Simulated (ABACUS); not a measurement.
## Tune calculation, with input and output: NaF (part 2 of 2)

Continued. System: NaF (Fm-3m, 2 atoms in the cell). Method: Kohn-Sham DFT of a periodic cell, PBE, PseudoDojo NC SR 0.5 PBE stringent, no spin polarisation (ABACUS 3.10.1); cutoff 1360.57 eV, 9×9×9 k-mesh, marzari-vanderbilt of 0.1 eV. The structure derives from an entry of the Crystallography Open Database. It belongs to a series of runs on one base structure; here: mixing_gg0: 1.

## The program's output, continued
```
----------------------------------------------------------
 E_KohnSham     -140.9627555745      -1917.8966815938
 E_Harris       -140.9578420577      -1917.8298297689
 E_Fermi        0.5029855917         6.8434700585
----------------------------------------------------------

 LCAO ALGORITHM --------------- ION=   1  ELEC=   6--------------------------------

 Density error is 4.35374108771e-05
----------------------------------------------------------
     Energy           Rydberg                 eV
----------------------------------------------------------
 E_KohnSham     -140.9627558907      -1917.8966858964
 E_Harris       -140.9638891467      -1917.9121046360
 E_Fermi        0.5029888432         6.8435142976
----------------------------------------------------------

 LCAO ALGORITHM --------------- ION=   1  ELEC=   7--------------------------------

 Density error is 4.35722555126e-06
----------------------------------------------------------
     Energy           Rydberg                 eV
----------------------------------------------------------
 E_KohnSham     -140.9627559050      -1917.8966860908
 E_Harris       -140.9626218563      -1917.8948622651
 E_Fermi        0.5029914268         6.8435494498
----------------------------------------------------------

 LCAO ALGORITHM --------------- ION=   1  ELEC=   8--------------------------------

 Density error is 1.24557878221e-07
----------------------------------------------------------
     Energy           Rydberg                 eV
----------------------------------------------------------
 E_KohnSham     -140.9627559051      -1917.8966860925
 E_Harris       -140.9627547965      -1917.8966710092
 E_Fermi        0.5029913877         6.8435489180
----------------------------------------------------------

 LCAO ALGORITHM --------------- ION=   1  ELEC=   9--------------------------------

 Density error is 1.24904701233e-07
----------------------------------------------------------
     Energy           Rydberg                 eV
----------------------------------------------------------
 E_KohnSham     -140.9627559051      -1917.8966860925
 E_Harris       -140.9627590681      -1917.8967291275
 E_Fermi        0.5029914461         6.8435497127
----------------------------------------------------------

 LCAO ALGORITHM --------------- ION=   1  ELEC=  10--------------------------------

 Density error is 2.14739658796e-09
----------------------------------------------------------
     Energy           Rydberg                 eV
----------------------------------------------------------
 E_KohnSham     -140.9627559051      -1917.8966860925
 E_KS(sigma->0) -140.9627559051      -1917.8966860925
 E_Harris       -140.9627558508      -1917.8966853532
 E_band         -17.2660391536       -234.9165143794
 E_one_elec     -77.8619155225       -1059.3657083010
 E_Hartree      45.5355082962        619.5423741548
 E_xc           -25.0014400342       -340.1620426698
 E_Ewald        -83.6349086446       -1137.9113092765
 E_entropy(-TS) -0.0000000000        -0.0000000000
 E_descf        0.0000000000         0.0000000000
 E_exx          0.0000000000         0.0000000000
 E_Fermi        0.5029914379         6.8435496003
----------------------------------------------------------

 charge density convergence is achieved
 final etot is -1917.8966861 eV
 EFERMI = 6.8435496003 eV

 STATE ENERGY(eV) AND OCCUPATIONS    NSPIN == 1
 1/35 kpoint (Cartesian) = 0.0000 0.0000 0.0000 (684 pws)
       1       -46.1929     0.00274348
       2       -18.1265     0.00274348
       3       -18.0818     0.00274348
       4       -18.0818     0.00274348
       5       -18.0818     0.00274348
       6       0.978065     0.00274348
       7       0.978065     0.00274348
       8       0.978065     0.00274348
       9        7.25194    1.34609e-13
      10        23.7469        0.00000
      11        23.7469        0.00000
      12        23.7469        0.00000

 2/35 kpoint (Cartesian) = 0.023946 0.023946 0.023946 (702 pws)
       1       -46.1914      0.0219479
       2       -18.3734      0.0219479
       3       -18.0832      0.0219479
       4       -18.0832      0.0219479
       5       -17.8196      0.0219479
       6       0.739078      0.0219479
       7       0.947805      0.0219479
       8       0.947805      0.0219479
       9        7.68769        0.00000
      10        21.4357        0.00000
      11        23.3850        0.00000
      12        23.3850        0.00000

 3/35 kpoint (Cartesian) = 0.047893 0.047893 0.047893 (709 pws)
       1       -46.1875      0.0219479
       2       -18.5976      0.0219479
       3       -18.0868      0.0219479
       4       -18.0868      0.0219479
       5       -17.5564      0.0219479
       6       0.218250      0.0219479
       7       0.871963      0.0219479
       8       0.871963      0.0219479
       9        8.78298        0.00000
      10        18.2784        0.00000
      11        22.5016        0.00000
      12        22.5016        0.00000

 4/35 kpoint (Cartesian) = 0.071839 0.071839 0.071839 (715 pws)
       1       -46.1832      0.0219479
       2       -18.7579      0.0219479
       3       -18.0909      0.0219479
       4       -18.0909      0.0219479
       5       -17.3514      0.0219479
       6      -0.280235      0.0219479
       7       0.787043      0.0219479
       8       0.787043      0.0219479
       9        10.1633        0.00000
      10        15.7099        0.00000
      11        21.7531        0.00000
      12        21.7531        0.00000

 5/35 kpoint (Cartesian) = 0.095785 0.095785 0.095785 (724 pws)
       1       -46.1804      0.0219479
       2       -18.8411      0.0219479
       3       -18.0936      0.0219479
       4       -18.0936      0.0219479
       5       -17.2386      0.0219479
       6      -0.570550      0.0219479
       7       0.732352      0.0219479
       8       0.732352      0.0219479
       9        11.4439        0.00000
      10        13.9657        0.00000
      11        21.3689        0.00000
      12        21.3689        0.00000

 6/35 kpoint (Cartesian) = 0.0000 0.0000 0.047893 (701 pws)
       1       -46.1909      0.0164609
       2       -18.3924      0.0164609
       3       -18.0878      0.0164609
       4       -18.0878      0.0164609
       5       -17.7891      0.0164609
       6       0.697214      0.0164609
       7       0.925704      0.0164609
       8       0.925704      0.0164609
       9        7.82719        0.00000
      10        22.4222        0.00000
      11        22.4222        0.00000
      12        22.8579        0.00000

[... levels at 29 further k points ...]

 correction force for each atom along direction 1 is 7.37995e-15
 correction force for each atom along direction 2 is -8.12180e-15
 correction force for each atom along direction 3 is 1.00778e-14
------------------------------------------------------------------------------------------
 TOTAL-FORCE (eV/Angstrom)
------------------------------------------------------------------------------------------
                       Na1         0.0000000000         0.0000000000         0.0000000000
                        F1         0.0000000000         0.0000000000         0.0000000000
------------------------------------------------------------------------------------------

----------------------------------------------------------------
 TOTAL-STRESS (KBAR)
----------------------------------------------------------------
        19.2569574503        -0.0000000000        -0.0000000000
         0.0000000000        19.2569574503         0.0000000000
        -0.0000000000         0.0000000000        19.2569574503
----------------------------------------------------------------
 TOTAL-PRESSURE: 19.256957 KBAR

 --------------------------------------------
 !FINAL_ETOT_IS -1917.8966860925040692 eV
 --------------------------------------------
```

## Standard output
```
ABACUS v3.10.1

               Atomic-orbital Based Ab-initio Computation at UStc

%%%%%%%%%%%%%%%%%%%%%%%%%%%%%%%%%%%%%%%%%%%%%%%%%%%%%%%%%%%%%%%%%%%%%%%%%%%%%%%%%%%%%%%%%%%%%%%%%%%%%%%%%
 Warning: the number of valence electrons in pseudopotential > 1 for Na: [Ne] 3s1
 Pseudopotentials with additional electrons can yield (more) accurate outcomes, but may be less efficient.
 If you're confident that your chosen pseudopotential is appropriate, you can safely ignore this warning.
%%%%%%%%%%%%%%%%%%%%%%%%%%%%%%%%%%%%%%%%%%%%%%%%%%%%%%%%%%%%%%%%%%%%%%%%%%%%%%%%%%%%%%%%%%%%%%%%%%%%%%%%%

 UNIFORM GRID DIM        : 40 * 40 * 40
 UNIFORM GRID DIM(BIG)   : 8 * 8 * 8
 ---------------------------------------------------------
 Self-consistent calculations for electrons
 ---------------------------------------------------------
 SPIN    KPOINTS         PROCESSORS  THREADS     NBASE
 1       35              4           4           27
 ---------------------------------------------------------
 Use Systematically Improvable Atomic bases
 ---------------------------------------------------------
 ELEMENT ORBITALS        NBASE       NATOM       XC
 Na      3s2p1d-9au      14          1
 F       2s2p1d-6au      13          1
 ---------------------------------------------------------
 Initial plane wave basis and FFT box
 ---------------------------------------------------------
 -------------------------------------------
 SELF-CONSISTENT :
 -------------------------------------------
 START CHARGE      : atomic
 ITER       ETOT/eV          EDIFF/eV         DRHO
 GE1     -1.91686456e+03   0.00000000e+00   7.4655e-02
 GE2     -1.91771343e+03  -8.48877167e-01   4.8914e-02
 GE3     -1.91789594e+03  -1.82505822e-01   1.6620e-02
 GE4     -1.91789625e+03  -3.12084295e-04   1.9822e-03
 GE5     -1.91789668e+03  -4.29786076e-04   3.2181e-04
 GE6     -1.91789669e+03  -4.30260065e-06   4.3537e-05
 GE7     -1.91789669e+03  -1.94333129e-07   4.3572e-06
 GE8     -1.91789669e+03  -1.74555114e-09   1.2456e-07
 GE9     -1.91789669e+03   7.73394390e-13   1.2490e-07
 GE10    -1.91789669e+03   7.73394390e-13   2.1474e-09
----------------------------------------------------------------
 TOTAL-STRESS (KBAR)
----------------------------------------------------------------
        19.2569574503        -0.0000000000        -0.0000000000
         0.0000000000        19.2569574503         0.0000000000
        -0.0000000000         0.0000000000        19.2569574503
----------------------------------------------------------------
 TOTAL-PRESSURE: 19.256957 KBAR
```

## File mulliken.txt
```
 0
CALCULATE THE MULLIkEN ANALYSIS FOR EACH ATOM
 Total charge:	16
Decomposed Mulliken populations
0                             Zeta of Na              Spin 1
s                                      0              1.9967
s                                      1              0.0838
s                                      2              0.0020
SUM OVER M+Zeta                                       2.0825

pz                                     0              1.9985
px                                     0              1.9989
py                                     0              1.9985
SUM OVER M                                            5.9958
pz                                     1              0.0572
px                                     1              0.0599
py                                     1              0.0150
SUM OVER M                                            0.1321
SUM OVER M+Zeta                                       6.1279

dz^2                                   0              0.0135
dxz                                    0              0.0032
dyz                                    0              0.0057
dx^2-y^2                               0              0.0111
dxy                                    0              0.0043
SUM OVER M                                            0.0379
SUM OVER M+Zeta                                       0.0379

SUM OVER M+Zeta+L                                     8.2483

Total Charge on atom:                 Na              8.2483


1                              Zeta of F              Spin 1
s                                      0              2.0151
s                                      1             -0.0050
SUM OVER M+Zeta                                       2.0101

pz                                     0              1.8838
px                                     0              1.9098
py                                     0              1.9236
SUM OVER M                                            5.7172
pz                                     1              0.0096
px                                     1              0.0061
py                                     1              0.0044
SUM OVER M                                            0.0201
SUM OVER M+Zeta                                       5.7373

dz^2                                   0              0.0017
dxz                                    0              0.0002
dyz                                    0              0.0005
dx^2-y^2                               0              0.0013
dxy                                    0              0.0006
SUM OVER M                                            0.0043
SUM OVER M+Zeta                                       0.0043

SUM OVER M+Zeta+L                                     7.7517

Total Charge on atom:                  F              7.7517
```

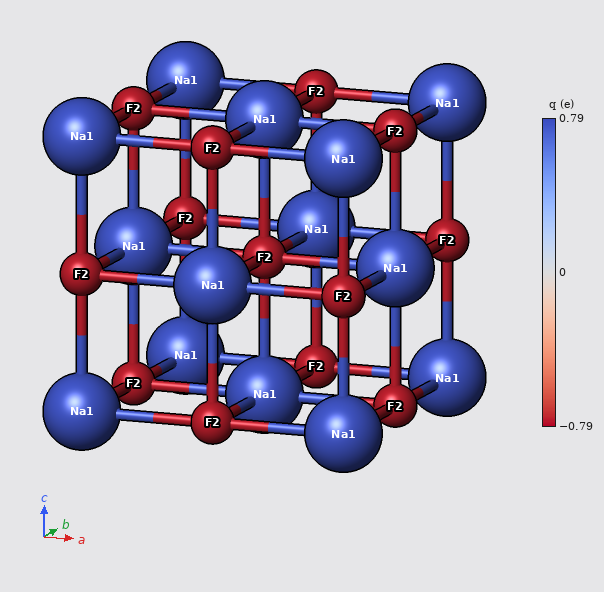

*Mulliken charges, as the colour of each atom (ball-and-stick view of the cell 4 times as large as that of the calculation, set on its symmetry axes, seen slightly off an axis; atoms are numbered from 1 in the order of the input).*

By element: Na +0.75 and F −0.75 e.

This output came from the following input.

## The input
```
INPUT_PARAMETERS
suffix              NaF
calculation         scf
basis_type          lcao
pseudo_dir          ./
orbital_dir         ./
symmetry            1
dft_functional      pbe
ecutwfc             100
pseudo_rcut         10
nspin               1
nbands              12
ks_solver           genelpa
smearing_method     mv
smearing_sigma      0.00734986
scf_thr             1e-07
scf_nmax            60
mixing_type         broyden
mixing_beta         0.7
cal_force           1
cal_stress          1
out_mul             1
mixing_gg0          1
```

## File STRU
```
ATOMIC_SPECIES
Na 22.9898 Na.upf
F 18.9984 F.upf

NUMERICAL_ORBITAL
Na_confined-atom_9au_3s2p1d.orb
F_confined-atom_6au_2s2p1d.orb

LATTICE_CONSTANT
1.8897261246

LATTICE_VECTORS
0.0000000000 2.3200000000 2.3200000000
2.3200000000 0.0000000000 2.3200000000
2.3200000000 2.3200000000 0.0000000000

ATOMIC_POSITIONS
Direct

Na
0.0
1
0.0000000000 0.0000000000 0.0000000000 1 1 1

F
0.0
1
0.5000000000 0.5000000000 0.5000000000 1 1 1
```

## File KPT
```
K_POINTS
0
Gamma
9 9 9 0 0 0
```

Command:
```bash
OMP_NUM_THREADS=1 mpirun -np 4 abacus > log
```

## Results in brief

| quantity | value |
| --- | --- |
| outcome | converged |
| space group (tolerance 0.01 Å) | Fm-3m (225) |
| electrons treated | 16 |
| free energy | −1917.8967 eV |
| Fermi energy of the self-consistent step | 6.844 eV |
| gap on the k-point mesh | 6.27 eV |
| pressure | 1.93 GPa |
| largest force (length of the vector) | under 0.001 eV/Å |
| hardware | 4 threads of AMD EPYC (Zen 5), 64 GiB of memory available, shared host |

Points of doubt noted for this run: home made orbitals.
